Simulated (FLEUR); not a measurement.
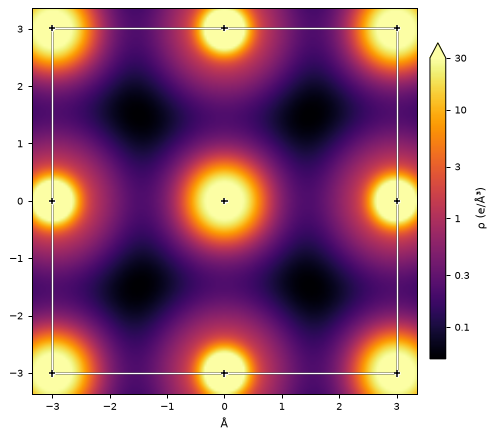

The electron density on a plane through atoms (crosses mark nuclei in the plane).

The calculation used Kohn-Sham DFT of a periodic cell, SCAN, all-electron (FLEUR MaX-R8.1 (later development tree)).

Candidates:
A. Ni, a = 3.48 Å, b = 3.48 Å, c = 3.48 Å, α = 90.00°, β = 90.00°, γ = 90.00°. Space group Fm-3m; a cell that goes back to a database of computed crystals (as listed there, or changed since), not necessarily the ambient phase; spin-polarised.
B. SnSe, a = 6.02 Å, b = 6.02 Å, c = 6.02 Å, α = 90.00°, β = 90.00°, γ = 90.00°. Space group Fm-3m.

### Which candidate gave the map?

Candidate B: SnSe on the (100) plane of the conventional cell, which holds Sn and Se. Sn–Se (3.01 Å): ρ is about 0.23 e/Å³ halfway.

Run times: of two timed runs behind this (SCAN band structure), the shorter took 43 s of wall time and the longer 74 s, on one thread of AMD EPYC 7R43 (Zen 3) or Arm Neoverse V2. The hosts were shared with other jobs.
